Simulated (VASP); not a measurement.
## Optical-spectrum calculation of CaF2 (part 2 of 3)

CaF2 (Fm-3m, 3 atoms in the cell); Kohn-Sham DFT of a periodic cell, PBE, VASP PAW PBE potentials, recommended, no spin polarisation (VASP 6.6.1); cutoff 520 eV, 8×8×8 k-mesh, Gaussian smearing of 0.03 eV. The structure derives from an entry of the Crystallography Open Database.

Geometry of the input (Å; fractional positions):
```
0.0000  2.7123  2.7123
2.7123  0.0000  2.7123
2.7123  2.7123  0.0000
Ca 0.0000  0.0000  0.0000
F  0.2500  0.2500  0.2500
F  0.7500  0.7500  0.7500
```

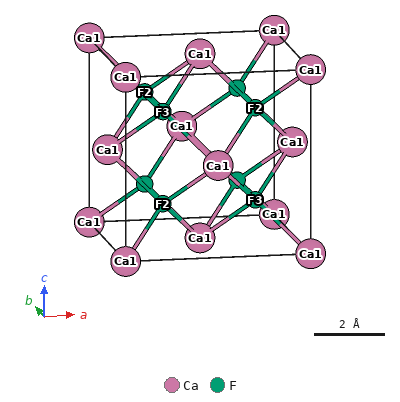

The structure (ball-and-stick view of the cell 4 times as large as that of the calculation, set on its symmetry axes, seen slightly off an axis; atoms are numbered from 1 in the order of the input).

**Parts of OUTCAR, continued**
```
 k-point    24 :      -0.3750    0.2500    0.1250
  band No.  band energies     occupation
      1     -36.7403      2.00000
      2     -20.9011      2.00000
      3     -20.6653      2.00000
      4     -17.7959      2.00000
      5     -17.5619      2.00000
      6     -17.2989      2.00000
      7      -2.8651      2.00000
      8      -2.8050      2.00000
      9      -2.1678      2.00000
     10      -1.8391      2.00000
     11      -1.3683      2.00000
     12      -1.2925      2.00000
     13       7.9345      0.00000
     14       8.7964      0.00000
     15       9.1257      0.00000
     16       9.5854      0.00000
     17      10.2017      0.00000
     18      11.8085      0.00000
     19      13.5877      0.00000
     20      17.2254      0.00000
     21      17.3873      0.00000
     22      20.2641      0.00000
     23      21.0758      0.00000
     24      22.3177      0.00000

 [... further k-points ...]

 [bands above 24 left out]

------------------------ aborting loop because EDIFF is reached ----------------------------------------

  FORCE on cell =-STRESS in cart. coord.  units (eV):
  Direction    XX          YY          ZZ          XY          YZ          ZX
  --------------------------------------------------------------------------------------
  -------------------------------------------------------------------------------------
  Total        1.0948888      1.0948888      1.0948888      0.0000000     -0.0000000      0.0000000
  in kB       43.9571901     43.9571901     43.9571901      0.0000000     -0.0000000      0.0000000
  external PRESSURE =      43.9571901 kB  Pullay stress =       0.0000000 kB

 VOLUME and BASIS-vectors are now :
 -----------------------------------------------------------------------------
  energy-cutoff  :      520.00
  volume of cell :       39.91
      direct lattice vectors                 reciprocal lattice vectors
     0.000000000  2.712315641  2.712315641    -0.184344326  0.184344326  0.184344326
     2.712315641  0.000000000  2.712315641     0.184344326 -0.184344326  0.184344326
     2.712315641  2.712315641  0.000000000     0.184344326  0.184344326 -0.184344326

 POSITION                                       TOTAL-FORCE (eV/Angst)
 -----------------------------------------------------------------------------------
      0.00000      0.00000      0.00000         0.000000     -0.000000      0.000000
      1.35616      1.35616      1.35616         0.000000      0.000000      0.000000
      4.06847      4.06847      4.06847        -0.000000     -0.000000     -0.000000
 -----------------------------------------------------------------------------------
    total drift:                                0.000000     -0.000000      0.000000

  FREE ENERGIE OF THE ION-ELECTRON SYSTEM (eV)
  ---------------------------------------------------
  free  energy   TOTEN  =       -17.3093694584 eV

  energy  without entropy=      -17.3093694584  energy(sigma->0) =      -17.30936946

 electrical conductivity sigma (Mega S m-1) (frequency dependency in vasprun.xml)
  --------------------------------------------------------------------------------------
       0.000       0.000      -0.000
       0.000       0.000       0.000
      -0.000       0.000       0.000

  frequency dependent IMAGINARY DIELECTRIC FUNCTION (independent particle, no local field effects) density-density
     E(ev)      X         Y         Z        XY        YZ        ZX
  --------------------------------------------------------------------------------------------------------------
     0.00000     0.00000     0.00000     0.00000     0.00000     0.00000     0.00000
     1.19699     0.00190     0.00190     0.00190     0.00000    -0.00000     0.00000
     2.39397     0.00408     0.00408     0.00408     0.00000    -0.00000     0.00000
     3.59096     0.00700     0.00700     0.00700     0.00000    -0.00000     0.00000
     4.78794     0.01155     0.01155     0.01155     0.00000    -0.00000    -0.00000
     5.98493     0.02025     0.02025     0.02025     0.00000     0.00000    -0.00000
     7.18191     0.04795     0.04795     0.04795     0.00000     0.00000    -0.00000
     8.37890     0.33854     0.33854     0.33854     0.00000     0.00000    -0.00000
     9.57588     1.82605     1.82605     1.82605    -0.00000     0.00000    -0.00000
    10.77287     4.66209     4.66209     4.66209    -0.00000    -0.00000     0.00000
    11.96986     2.35362     2.35362     2.35362    -0.00000    -0.00000    -0.00000
    13.16684     0.82347     0.82347     0.82347     0.00000     0.00000    -0.00000
    14.36383     0.26255     0.26255     0.26255    -0.00000    -0.00000     0.00000
    15.56081     0.55499     0.55499     0.55499    -0.00000     0.00000    -0.00000
    16.75780     0.56962     0.56962     0.56962     0.00000     0.00000    -0.00000
    17.95478     0.64139     0.64139     0.64139    -0.00000     0.00000    -0.00000
    19.15177     0.68855     0.68855     0.68855     0.00000     0.00000     0.00000
    20.34876     0.68255     0.68255     0.68255     0.00000     0.00000     0.00000
    21.54574     0.64236     0.64236     0.64236     0.00000    -0.00000     0.00000
    22.74273     2.34354     2.34354     2.34354     0.00000     0.00000     0.00000
    23.93971     0.71800     0.71800     0.71800     0.00000     0.00000     0.00000
    25.13670     1.56834     1.56834     1.56834     0.00000     0.00000     0.00000
    26.33368     3.17964     3.17964     3.17964     0.00000     0.00000    -0.00000
    27.53067     2.99877     2.99877     2.99877    -0.00000    -0.00000     0.00000
    28.72765     0.90354     0.90354     0.90354     0.00000    -0.00000    -0.00000
    29.92464     0.60541     0.60541     0.60541    -0.00000    -0.00000     0.00000
    31.12163     0.55933     0.55933     0.55933    -0.00000     0.00000    -0.00000
    32.31861     0.23259     0.23259     0.23259     0.00000    -0.00000    -0.00000
    33.51560     0.22348     0.22348     0.22348     0.00000    -0.00000    -0.00000
    34.71258     0.23281     0.23281     0.23281    -0.00000    -0.00000     0.00000
    35.90957     0.19469     0.19469     0.19469     0.00000    -0.00000     0.00000
    37.10655     0.31458     0.31458     0.31458    -0.00000    -0.00000    -0.00000
    38.30354     0.22410     0.22410     0.22410     0.00000     0.00000     0.00000
    39.50052     0.22464     0.22464     0.22464    -0.00000    -0.00000    -0.00000
    40.69751     0.27229     0.27229     0.27229    -0.00000    -0.00000     0.00000
    41.89450     0.26457     0.26457     0.26457     0.00000    -0.00000     0.00000
    43.09148     0.22087     0.22087     0.22087     0.00000    -0.00000    -0.00000
    44.28847     0.18394     0.18394     0.18394    -0.00000    -0.00000     0.00000
    45.48545     0.16739     0.16739     0.16739    -0.00000    -0.00000     0.00000
    46.68244     0.12914     0.12914     0.12914    -0.00000    -0.00000    -0.00000
    47.87942     0.21168     0.21168     0.21168    -0.00000    -0.00000     0.00000
    49.07641     0.10326     0.10326     0.10326    -0.00000     0.00000    -0.00000
    50.27340     0.09590     0.09590     0.09590     0.00000     0.00000    -0.00000
    51.47038     0.10855     0.10855     0.10855    -0.00000     0.00000    -0.00000
    52.66737     0.10535     0.10535     0.10535    -0.00000    -0.00000     0.00000
    53.86435     0.13560     0.13560     0.13560     0.00000     0.00000    -0.00000
    55.06134     0.09530     0.09530     0.09530    -0.00000    -0.00000     0.00000
    56.25832     0.09728     0.09728     0.09728     0.00000    -0.00000     0.00000
    57.45531     0.10874     0.10874     0.10874     0.00000     0.00000     0.00000
    58.65229     0.07486     0.07486     0.07486    -0.00000    -0.00000     0.00000
    59.84928     0.07654     0.07654     0.07654    -0.00000    -0.00000    -0.00000
    61.04627     0.10029     0.10029     0.10029    -0.00000    -0.00000    -0.00000
    62.24325     0.09449     0.09449     0.09449     0.00000     0.00000     0.00000
    63.44024     0.05570     0.05570     0.05570    -0.00000     0.00000     0.00000
    64.63722     0.03702     0.03702     0.03702     0.00000    -0.00000     0.00000
    65.83421     0.02198     0.02198     0.02198    -0.00000     0.00000     0.00000
    67.03119     0.01517     0.01517     0.01517    -0.00000    -0.00000    -0.00000
    68.22818     0.01283     0.01283     0.01283    -0.00000    -0.00000    -0.00000
    69.42516     0.01349     0.01349     0.01349    -0.00000    -0.00000     0.00000
    70.62215     0.01849     0.01849     0.01849    -0.00000    -0.00000    -0.00000
    71.81914     0.01697     0.01697     0.01697    -0.00000    -0.00000    -0.00000
    73.01612     0.01164     0.01164     0.01164     0.00000     0.00000    -0.00000
    74.21311     0.00885     0.00885     0.00885    -0.00000     0.00000     0.00000
    75.41009     0.01482     0.01482     0.01482     0.00000    -0.00000     0.00000
    76.60708     0.00952     0.00952     0.00952    -0.00000    -0.00000     0.00000
    77.80406     0.00885     0.00885     0.00885    -0.00000     0.00000     0.00000
    79.00105     0.01170     0.01170     0.01170     0.00000     0.00000    -0.00000
    80.19804     0.00697     0.00697     0.00697     0.00000     0.00000    -0.00000
    81.39502     0.01123     0.01123     0.01123     0.00000     0.00000     0.00000
    82.59201     0.00448     0.00448     0.00448    -0.00000    -0.00000    -0.00000
    83.78899     0.00340     0.00340     0.00340    -0.00000    -0.00000    -0.00000
    84.98598     0.00203     0.00203     0.00203    -0.00000     0.00000     0.00000
    86.18296     0.00128     0.00128     0.00128     0.00000     0.00000     0.00000
    87.37995     0.00262     0.00262     0.00262     0.00000     0.00000    -0.00000
    88.57693     0.00104     0.00104     0.00104     0.00000     0.00000    -0.00000
    89.77392     0.00144     0.00144     0.00144    -0.00000    -0.00000     0.00000
    90.97091     0.00233     0.00233     0.00233     0.00000    -0.00000     0.00000
    92.16789     0.00191     0.00191     0.00191     0.00000     0.00000    -0.00000
    93.36488     0.00152     0.00152     0.00152    -0.00000     0.00000     0.00000
    94.56186     0.00180     0.00180     0.00180    -0.00000    -0.00000    -0.00000
    95.75885     0.00197     0.00197     0.00197     0.00000    -0.00000     0.00000
    96.95583     0.00133     0.00133     0.00133    -0.00000    -0.00000    -0.00000
    98.15282     0.00133     0.00133     0.00133    -0.00000    -0.00000     0.00000
    99.34981     0.00064     0.00064     0.00064     0.00000     0.00000    -0.00000
   100.54679     0.00017     0.00017     0.00017     0.00000     0.00000    -0.00000
   101.74378     0.00015     0.00015     0.00015     0.00000    -0.00000    -0.00000
   102.94076     0.00014     0.00014     0.00014     0.00000    -0.00000    -0.00000
   104.13775     0.00013     0.00013     0.00013     0.00000    -0.00000    -0.00000
   105.33473     0.00013     0.00013     0.00013     0.00000    -0.00000    -0.00000
   106.53172     0.00012     0.00012     0.00012     0.00000    -0.00000    -0.00000
   107.72870     0.00012     0.00012     0.00012     0.00000    -0.00000    -0.00000
   108.92569     0.00011     0.00011     0.00011     0.00000    -0.00000    -0.00000
   110.12268     0.00011     0.00011     0.00011     0.00000    -0.00000    -0.00000
   111.31966     0.00010     0.00010     0.00010     0.00000    -0.00000    -0.00000
   112.51665     0.00010     0.00010     0.00010     0.00000    -0.00000    -0.00000
   113.71363     0.00009     0.00009     0.00009     0.00000    -0.00000    -0.00000
   114.91062     0.00009     0.00009     0.00009     0.00000    -0.00000    -0.00000
   116.10760     0.00009     0.00009     0.00009     0.00000    -0.00000    -0.00000
   117.30459     0.00008     0.00008     0.00008     0.00000    -0.00000    -0.00000
   118.50157     0.00008     0.00008     0.00008     0.00000    -0.00000    -0.00000

  frequency dependent      REAL DIELECTRIC FUNCTION (independent particle, no local field effects) density-density
     E(ev)        X           Y           Z          XY          YZ          ZX
  --------------------------------------------------------------------------------------------------------------
     0.00000     2.35714     2.35714     2.35714     0.00000    -0.00000    -0.00000
     1.19699     2.36835     2.36835     2.36835    -0.00000     0.00000    -0.00000
     2.39397     2.40365     2.40365     2.40365    -0.00000     0.00000    -0.00000
     3.59096     2.46893     2.46893     2.46893    -0.00000     0.00000    -0.00000
     4.78794     2.57750     2.57750     2.57750    -0.00000     0.00000    -0.00000
     5.98493     2.76092     2.76092     2.76092    -0.00000     0.00000    -0.00000
     7.18191     3.12367     3.12367     3.12367    -0.00000     0.00000    -0.00000
     8.37890     3.51117     3.51117     3.51117    -0.00000    -0.00000    -0.00000
     9.57588     5.48737     5.48737     5.48737    -0.00000    -0.00000    -0.00000
    10.77287     1.87845     1.87845     1.87845    -0.00000    -0.00000     0.00000
    11.96986     0.00641     0.00641     0.00641    -0.00000     0.00000    -0.00000
    13.16684     0.03808     0.03808     0.03808    -0.00000    -0.00000     0.00000
    14.36383     1.02089     1.02089     1.02089     0.00000     0.00000     0.00000
    15.56081     1.32587     1.32587     1.32587     0.00000     0.00000     0.00000
    16.75780     1.36263     1.36263     1.36263    -0.00000     0.00000    -0.00000
    17.95478     1.36435     1.36435     1.36435     0.00000    -0.00000     0.00000
    19.15177     1.65145     1.65145     1.65145     0.00000     0.00000    -0.00000
    20.34876     1.45140     1.45140     1.45140    -0.00000    -0.00000     0.00000
    21.54574     1.98925     1.98925     1.98925    -0.00000    -0.00000     0.00000
    22.74273     1.75619     1.75619     1.75619    -0.00000    -0.00000    -0.00000
    23.93971     1.41194     1.41194     1.41194    -0.00000     0.00000     0.00000
    25.13670     2.45679     2.45679     2.45679    -0.00000     0.00000     0.00000
    26.33368     2.50661     2.50661     2.50661    -0.00000     0.00000    -0.00000
    27.53067     0.03869     0.03869     0.03869     0.00000     0.00000     0.00000
    28.72765    -0.92492    -0.92492    -0.92492    -0.00000    -0.00000     0.00000
    29.92464    -0.28609    -0.28609    -0.28609    -0.00000    -0.00000     0.00000
    31.12163     0.06323     0.06323     0.06323    -0.00000     0.00000    -0.00000
    32.31861     0.20632     0.20632     0.20632     0.00000     0.00000    -0.00000
    33.51560     0.33143     0.33143     0.33143     0.00000     0.00000     0.00000
    34.71258     0.48806     0.48806     0.48806     0.00000     0.00000    -0.00000
    35.90957     0.50783     0.50783     0.50783    -0.00000    -0.00000    -0.00000
    37.10655     0.58542     0.58542     0.58542     0.00000     0.00000     0.00000
    38.30354     0.55481     0.55481     0.55481     0.00000    -0.00000     0.00000
    39.50052     0.74114     0.74114     0.74114     0.00000    -0.00000     0.00000
    40.69751     0.59938     0.59938     0.59938     0.00000    -0.00000    -0.00000
    41.89450     0.66943     0.66943     0.66943     0.00000     0.00000    -0.00000
    43.09148     0.57928     0.57928     0.57928    -0.00000    -0.00000     0.00000
    44.28847     0.65593     0.65593     0.65593     0.00000     0.00000     0.00000
    45.48545     0.68727     0.68727     0.68727    -0.00000    -0.00000     0.00000
    46.68244     0.66579     0.66579     0.66579     0.00000     0.00000    -0.00000
    47.87942     0.68457     0.68457     0.68457    -0.00000     0.00000    -0.00000
    49.07641     0.70091     0.70091     0.70091     0.00000     0.00000    -0.00000
    50.27340     0.73107     0.73107     0.73107     0.00000     0.00000    -0.00000
    51.47038     0.75098     0.75098     0.75098     0.00000     0.00000     0.00000
    52.66737     0.76618     0.76618     0.76618     0.00000    -0.00000     0.00000
    53.86435     0.76189     0.76189     0.76189    -0.00000     0.00000    -0.00000
    55.06134     0.79319     0.79319     0.79319    -0.00000     0.00000    -0.00000
    56.25832     0.77873     0.77873     0.77873     0.00000    -0.00000     0.00000
    57.45531     0.78249     0.78249     0.78249    -0.00000    -0.00000     0.00000
    58.65229     0.79464     0.79464     0.79464     0.00000    -0.00000     0.00000
    59.84928     0.79125     0.79125     0.79125     0.00000    -0.00000     0.00000
    61.04627     0.80248     0.80248     0.80248     0.00000     0.00000     0.00000
    62.24325     0.77875     0.77875     0.77875     0.00000     0.00000    -0.00000
    63.44024     0.76945     0.76945     0.76945    -0.00000    -0.00000     0.00000
    64.63722     0.78945     0.78945     0.78945    -0.00000    -0.00000    -0.00000
    65.83421     0.80145     0.80145     0.80145    -0.00000     0.00000    -0.00000
    67.03119     0.82466     0.82466     0.82466    -0.00000    -0.00000    -0.00000
    68.22818     0.83695     0.83695     0.83695     0.00000    -0.00000     0.00000
    69.42516     0.84911     0.84911     0.84911    -0.00000    -0.00000     0.00000
    70.62215     0.84931     0.84931     0.84931     0.00000    -0.00000    -0.00000
    71.81914     0.85854     0.85854     0.85854    -0.00000     0.00000     0.00000
    73.01612     0.86289     0.86289     0.86289     0.00000    -0.00000     0.00000
    74.21311     0.86854     0.86854     0.86854     0.00000    -0.00000     0.00000
    75.41009     0.87294     0.87294     0.87294    -0.00000    -0.00000     0.00000
    76.60708     0.87799     0.87799     0.87799     0.00000    -0.00000     0.00000
    77.80406     0.88225     0.88225     0.88225     0.00000     0.00000     0.00000
    79.00105     0.88718     0.88718     0.88718     0.00000    -0.00000     0.00000
    80.19804     0.89392     0.89392     0.89392     0.00000     0.00000     0.00000
    81.39502     0.89250     0.89250     0.89250     0.00000     0.00000     0.00000
    82.59201     0.89481     0.89481     0.89481    -0.00000    -0.00000     0.00000
    83.78899     0.89879     0.89879     0.89879     0.00000     0.00000     0.00000
    84.98598     0.90474     0.90474     0.90474     0.00000     0.00000    -0.00000
    86.18296     0.90859     0.90859     0.90859     0.00000    -0.00000     0.00000
    87.37995     0.91241     0.91241     0.91241     0.00000    -0.00000     0.00000
    88.57693     0.91444     0.91444     0.91444    -0.00000    -0.00000     0.00000
    89.77392     0.91715     0.91715     0.91715     0.00000    -0.00000     0.00000
    90.97091     0.92040     0.92040     0.92040     0.00000    -0.00000     0.00000
    92.16789     0.92268     0.92268     0.92268    -0.00000    -0.00000     0.00000
    93.36488     0.92533     0.92533     0.92533    -0.00000    -0.00000     0.00000
    94.56186     0.92733     0.92733     0.92733     0.00000    -0.00000     0.00000
    95.75885     0.92965     0.92965     0.92965     0.00000     0.00000     0.00000
    96.95583     0.93152     0.93152     0.93152     0.00000    -0.00000     0.00000
    98.15282     0.93274     0.93274     0.93274     0.00000    -0.00000     0.00000
    99.34981     0.93465     0.93465     0.93465     0.00000    -0.00000     0.00000
```

Time and hardware: the VASP run behind this (3 atoms in its input) took 27 s of wall time on 2 MPI ranks of Intel Xeon Platinum 8488C (Sapphire Rapids). Command: `mpirun -np 2 vasp_std > vasp.out`. The host was shared with other jobs, which can slow a run.
